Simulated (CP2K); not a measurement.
# Energy of MoW along an even scaling of the cell

System: MoW (Cmmm, 2 atoms in the cell).
Method: Kohn-Sham DFT of a periodic cell, PBEsol, GTH-PBE with UZH-TZVP basis, no spin polarisation (CP2K 2026.2).

The 6 runs differ only in the geometry, by an even scaling of the cell at fixed fractional positions. The structure derives from a Materials Project entry.

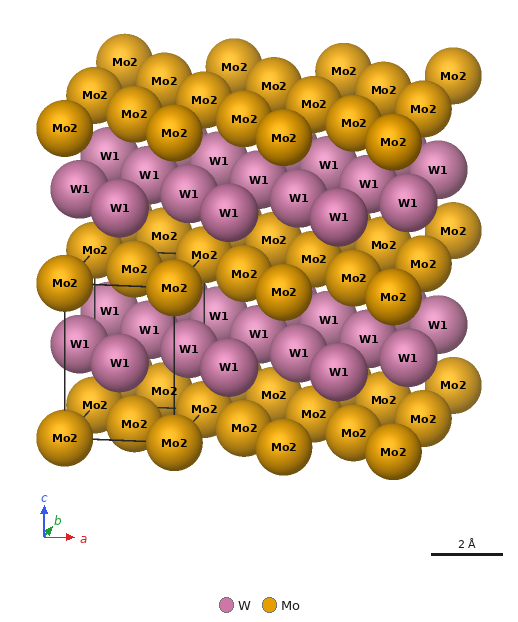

Figure 1. The structure of run 4 (spheres-only view of the cell 2 times as large as that of the calculation, set on its symmetry axes, repeated 3 × 2 × 2, seen slightly off an axis; atoms are numbered from 1 in the order of the input). An atom can appear more than once, as a periodic image.

## Input of run 4
```
&GLOBAL
  PROJECT mow_eos
  RUN_TYPE ENERGY_FORCE
  PRINT_LEVEL LOW
&END GLOBAL
&FORCE_EVAL
  METHOD QS
  STRESS_TENSOR ANALYTICAL
  &DFT
    BASIS_SET_FILE_NAME BASIS_MOLOPT_UZH
    POTENTIAL_FILE_NAME POTENTIAL_UZH
    WFN_RESTART_FILE_NAME previous-RESTART.kp
    &MGRID
      CUTOFF 450
      REL_CUTOFF 60
      NGRIDS 5
    &END MGRID
    &QS
      METHOD GPW
      EPS_DEFAULT 1.0E-10
    &END QS
    &KPOINTS
      SCHEME MONKHORST-PACK 10 10 6
      GAMMA_CENTERED T
      SYMMETRY T
      SYMMETRY_BACKEND SPGLIB
    &END KPOINTS
    &SCF
      SCF_GUESS RESTART
      EPS_SCF 1.0E-6
      MAX_SCF 100
      ADDED_MOS 16
      CHOLESKY OFF
      EPS_EIGVAL 1.0E-7
      &DIAGONALIZATION ON
        ALGORITHM STANDARD
      &END DIAGONALIZATION
      &MIXING ON
        METHOD BROYDEN_MIXING
        ALPHA 0.4
        BETA 1.5
        NBUFFER 8
      &END MIXING
      &SMEAR ON
        METHOD FERMI_DIRAC
        ELECTRONIC_TEMPERATURE [K] 580.226
      &END SMEAR
    &END SCF
    &XC
      &XC_FUNCTIONAL
        &GGA_X_PBE_SOL
        &END GGA_X_PBE_SOL
        &GGA_C_PBE_SOL
        &END GGA_C_PBE_SOL
      &END XC_FUNCTIONAL
    &END XC
    &PRINT
      &KPOINTS ON
      &END KPOINTS
      &MULLIKEN ON
      &END MULLIKEN
      &MO ON
        ENERGIES T
        OCCUPATION_NUMBERS T
        &EACH
          QS_SCF 0
        &END EACH
        ADD_LAST NUMERIC
      &END MO
    &END PRINT
  &END DFT
  &SUBSYS
    &CELL
      A 2.7542175260 0.0000000000 0.0000000000
      B -0.9190109282 2.5963692139 0.0000000000
      C 0.0000000000 0.0000000000 4.5163074492
      PERIODIC XYZ
    &END CELL
    &COORD
      SCALED
      W   0.5000000000 0.5000000000 0.5000000000
      Mo  0.0000000000 0.0000000000 0.0000000000
    &END COORD
    &KIND W
      BASIS_SET TZVP-MOLOPT-PBE-GTH-q14
      POTENTIAL GTH-PBE-q14
    &END KIND
    &KIND Mo
      BASIS_SET TZVP-MOLOPT-PBE-GTH-q14
      POTENTIAL GTH-PBE-q14
    &END KIND
    &PRINT
      &ATOMIC_COORDINATES ON
      &END ATOMIC_COORDINATES
      &CELL ON
      &END CELL
    &END PRINT
  &END SUBSYS
  &PRINT
    &FORCES ON
    &END FORCES
    &STRESS_TENSOR ON
    &END STRESS_TENSOR
  &END PRINT
&END FORCE_EVAL
```

Command:
```bash
OMP_NUM_THREADS=1 cp2k.psmp -i mow_eos.inp -o mow_eos.out
```

Run 2 differs from it as follows:
```diff
-      A 2.7542175260 0.0000000000 0.0000000000
-      B -0.9190109282 2.5963692139 0.0000000000
-      C 0.0000000000 0.0000000000 4.5163074492
+      A 2.6991183305 0.0000000000 0.0000000000
+      B -0.9006257562 2.5444278354 0.0000000000
+      C 0.0000000000 0.0000000000 4.4259569576
```

## Results, with one run withheld

| run | volume per atom (Å³) | free energy per atom, from the lowest run given (meV) | pressure (GPa) |
| --- | --- | --- | --- |
| 1 | 14.881 | 32.52 | 15.40 |
| 2 | 15.198 | ? | ? |
| 3 | 15.515 | 0.00 | 1.52 |
| 4 | 16.148 | 17.10 | −9.79 |
| 5 | 16.465 | 41.29 | −14.60 |
| 6 | 16.781 | 74.50 | −18.93 |

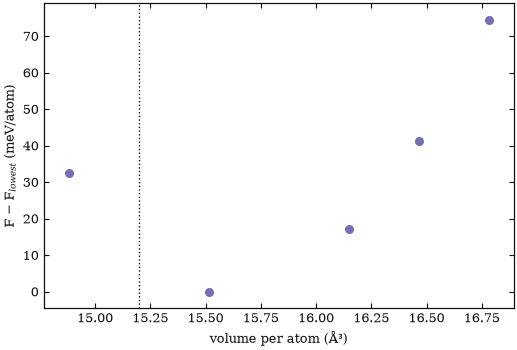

Figure 2. Free energy per atom of the runs given; the dotted line marks run 2.

Fit the runs given and predict run 2.

A cubic polynomial in V^(−2/3) (the Birch–Murnaghan form), fitted to the 5 runs given, misses them by at most 0.01 meV per atom. With x = V^(−2/3) − 0.15793 Å⁻², it reads F = 6.3528 − 5857.8 x + 1.2771e+06 x² + 2.7341e+05 x³ (meV per atom). At run 2 it gives 9.40 meV per atom, and the run itself gives 9.42. The slope of the fit gives a pressure −dF/dV of 8.10 GPa there, and the run prints 8.12 GPa. The fit has its minimum at 15.593 Å³ per atom, where V d²F/dV² gives 300 GPa. Cell shape and fractional positions are held, so this is the stiffness under even scaling; the relaxed bulk modulus wasn't computed.

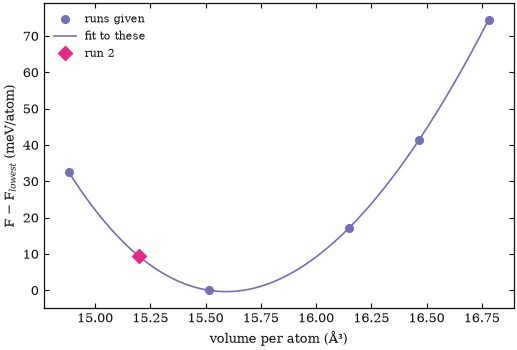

Figure 3. The fit and the withheld run.

## Some lines of the output (run 2)
```
[...]
 CELL| Volume [angstrom^3]:                                            30.396197
 CELL_REF| Volume [angstrom^3]:                                        30.396197
                        Smear method:                                FERMI_DIRAC
  Step     Update method      Time    Convergence         Total energy    Change
  Fermi energy:                                                 0.64006937340297
  Total energy:                                              -135.81932428867987
  Total energy (extrapolated to T->0):                       -135.81911295939949
 MO| E(Fermi):            0.640069 a.u.         17.417173 eV
 MO| Band gap:            0.179391 a.u.          4.881488 eV
 MO| Band gap:            0.115439 a.u.          3.141257 eV
 MO| Band gap:            0.163575 a.u.          4.451104 eV
```

Notes: Spin–orbit coupling is left out, which matters for W.

Time and hardware: 6 timed runs behind this (PBEsol single point; inputs of 2 atoms) took 92 s to 2.5 min of wall time each (median 2.1 min), on one thread of Arm Neoverse V2. The hosts were shared with other jobs.
